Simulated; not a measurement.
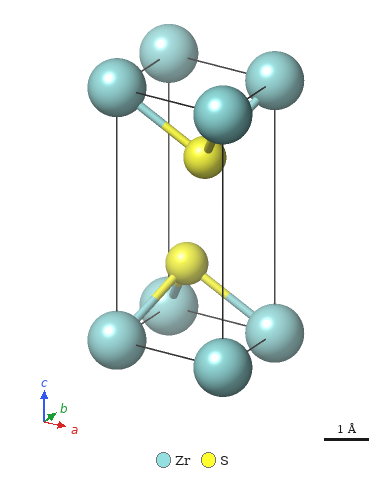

A ball-and-stick picture of a crystal structure, seen slightly off an axis. One conventional unit cell is outlined, and atoms on its boundary appear in each equivalent place. Cell: a = 3.68 Å, b = 3.68 Å, c = 5.93 Å, α = 90.00°, β = 90.00°, γ = 120.00°.

Shown is a structure as deposited in the Crystallography Open Database, scaled to 104.2 % of the listed volume, as it stood before any relaxation. The program was used for an electronic-structure calculation on it.

State composition, symmetry and coordination.

It has the composition ZrS$_{2}$. It is primitive hexagonal, space group P-3m1 (No. 164). The structure is of the kind named cadmium iodide (CdI₂, 1T) type. With Z = 1, the cell contains 1 Zr, 2 S. Zr is coordinated by six S in an octahedral arrangement at about 2.6 Å. Each S atom is coordinated by three Zr in a trigonal pyramidal arrangement at about 2.6 Å. Some metal-metal contacts may not be counted. The contacts within bonding distance build ZrS2 layers parallel to (001).

The calculation used DFT, PAW plane waves, r2SCAN, with a kinetic-energy cutoff of 500 eV, an 8×8×5 grid in reciprocal space, Fermi-Dirac smearing of 0.031 eV, no spin polarisation.

Is it conducting or gapped at this level?

A semiconductor at this level, with a gap of 1.17 eV on the k-mesh.

What are the atomic charges by Bader's partition?

Zr +2.19 e; S -1.10 e.

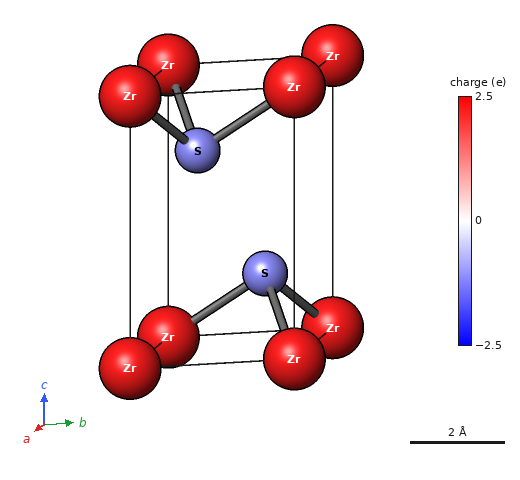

The atoms coloured by those charges. The run's cell of 3 atoms is drawn.

Is the structure relaxed at this level of theory?

No. The largest force is 0.47 eV/Å, on S. The pressure is -1.4 GPa, so the cell would contract. The stress isn't hydrostatic: its largest component is 2.1 GPa in size.

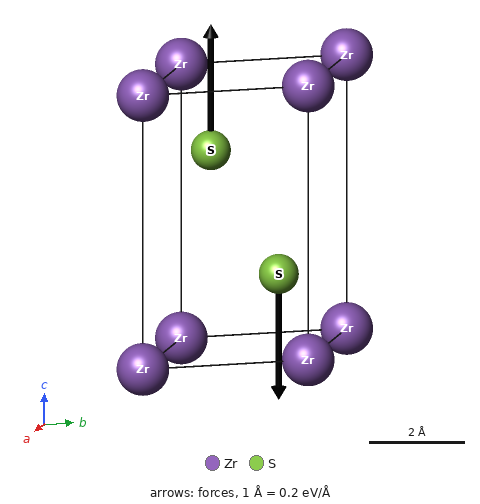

The forces as arrows. The run's cell of 3 atoms is drawn.

Time and hardware: the run behind this (3 atoms in its input) took 32 s (wall time) on one thread (processor not recorded). The program was a development build.
